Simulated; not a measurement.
System: PdRh (space group R-3m).

Computed with an electronic-structure code: all-electron LAPW DFT, no spin polarisation; energies at scaled volumes of the given cell, shape and fractions fixed, counted from the fit's minimum, third-order Birch-Murnaghan fit. All runs: no spin polarisation.

```tsv
setting	value
k mesh	11×11×11
occupations	Fermi–Dirac
smearing width	0.05 eV
potentials	all electron LAPW, scalar relativistic
```

Predict the pressure against volume, with one curve for each functional. The cases: r2SCAN; PBEsol.

The fitted equilibrium volumes, smallest first, are PBEsol 14.020, r2SCAN 14.302 Å³/atom. The fitted bulk moduli, smallest first, are r2SCAN 230.7, PBEsol 247.6 GPa. For r2SCAN, the pressure falls from 6.66 GPa at volume 13.92 Å³/atom to −16.71 GPa at 15.70 Å³/atom, and changes sign near 14.31 Å³/atom. For PBEsol, the pressure falls from 1.77 GPa at volume 13.92 Å³/atom to −20.71 GPa at 15.70 Å³/atom, and changes sign near 14.02 Å³/atom.

r2SCAN:
```
volume (Å³/atom)  pressure (GPa)
           13.92            6.66
           14.22            1.37
           14.51           -3.27
           14.81           -7.34
           15.11          -10.89
           15.40          -14.00
           15.70          -16.71
```

PBEsol:
```
volume (Å³/atom)  pressure (GPa)
           13.92            1.77
           14.22           -3.35
           14.51           -7.82
           14.81          -11.74
           15.11          -15.15
           15.40          -18.13
           15.70          -20.71
```

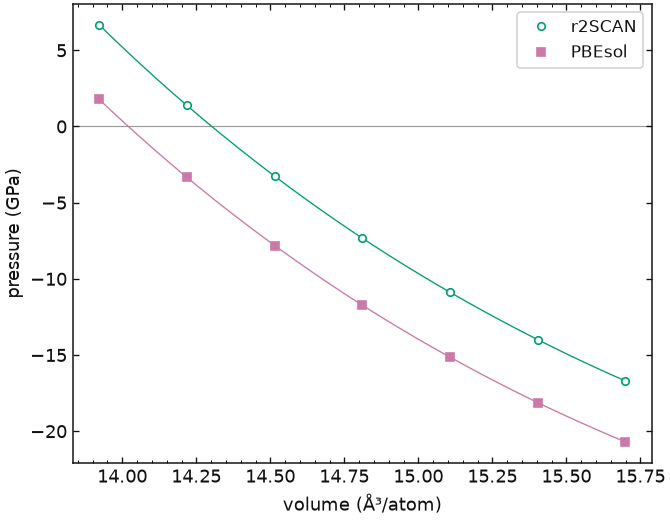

Note: the atomic fractions, and in a volume scan the shape, are frozen while scaling, which makes layered, chain and framework solids too stiff.

Wall time of the runs with 2 atoms in the input: r2SCAN equation of state, 3.3 min on one thread of AMD EPYC 9R45 (Zen 5); PBEsol equation of state, 11 min on one thread of Arm Neoverse N1. This isn't a like-for-like benchmark. The hosts were shared, and the program was a development build.
